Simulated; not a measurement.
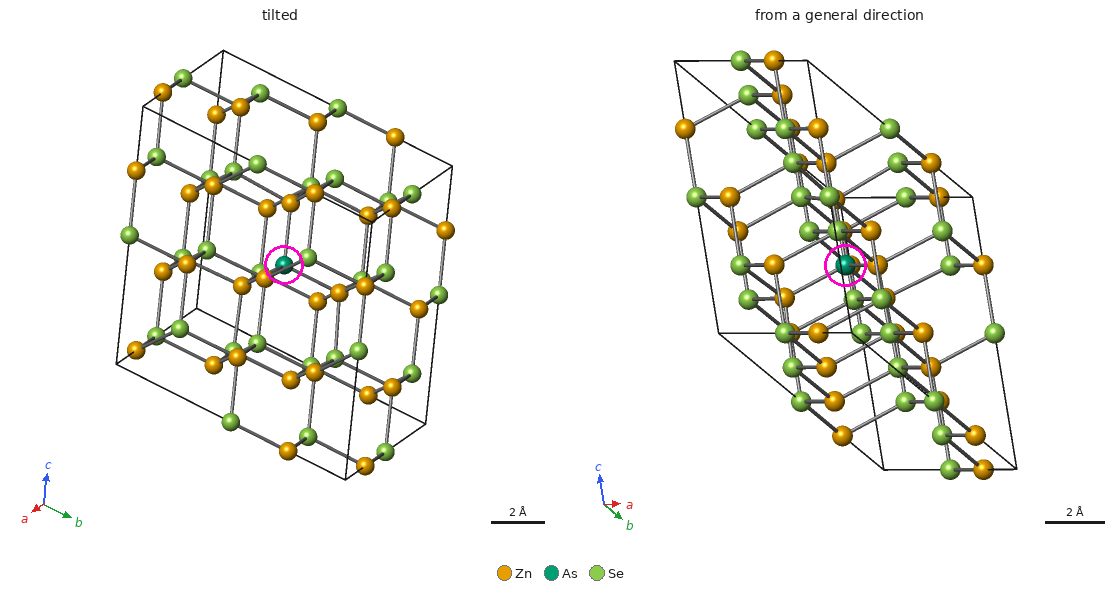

Drawn in the ball-and-stick manner and seen slightly off an axis and from a general direction. Lines trace the edges of the supercell. The host is ZnSe, in a cell of 32 sites, and the cell carries a charge of -1. A ring marks the defect's site.

Q: Spot the defect.

A: Arsenic on a selenium site (a substitutional impurity). It is bonded to four Zn in a tetrahedral arrangement at about 2.4 Å.

The atoms were relaxed in the host's cell with DFT PBE, scalar-relativistic, plane waves, PAW.

Cost: the PBE relaxation behind this (32 atoms in its input) took 82 s of wall time on 4 threads of Arm Neoverse V1, with a peak memory of 2.2 GiB. The machine was shared, and the program was a development build.
